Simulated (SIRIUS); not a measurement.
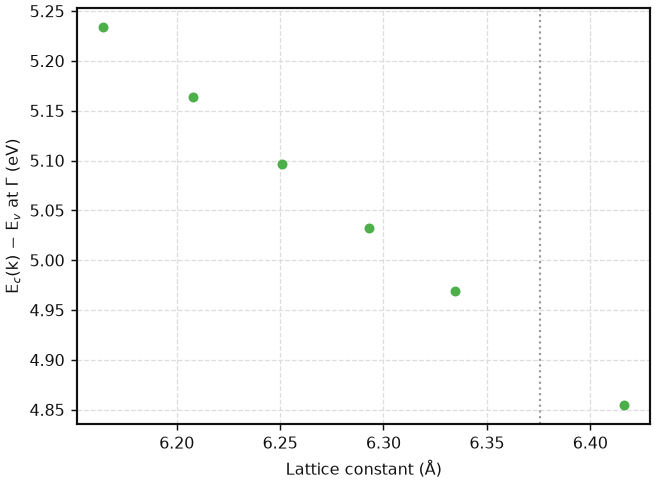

Lowest conduction level at Γ, counted from the valence-band top at Γ. One run is left out (dotted line).

System: rocksalt KCl, space group Fm-3m (No. 225), 2 atoms in the primitive cell. The cell is scaled uniformly. Computed with SIRIUS: PBEsol, all-electron FP-LAPW, no spin polarisation, no spin-orbit coupling, 7×7×7 k mesh.

| cell | Γ (eV) |
| --- | --- |
| a = 6.164 Å | 5.23 |
| a = 6.208 Å | 5.16 |
| a = 6.251 Å | 5.10 |
| a = 6.293 Å | 5.03 |
| a = 6.335 Å | 4.97 |
| a = 6.416 Å | 4.86 |

> What does the missing run, at a = 6.376 Å, give?

A fit through the other points against the logarithm of the volume gives 4.91 eV at Γ (a straight line). The run itself gives 4.91 eV, within 0.01 eV of the estimate.

> What is the deformation potential dE/d ln V?

A straight line against ln V has a slope of −3.2 eV at Γ.

LDA, GGA and most meta-GGA functionals understate gaps.

Wall-clock times with 2 atoms in the input: PBEsol single point, 44 s; PBEsol equation of state (6 runs), 42 to 45 s each. They ran on one thread of AMD EPYC 7R43 (Zen 3). Each time covers all that its run computed. The hosts were shared with other jobs.
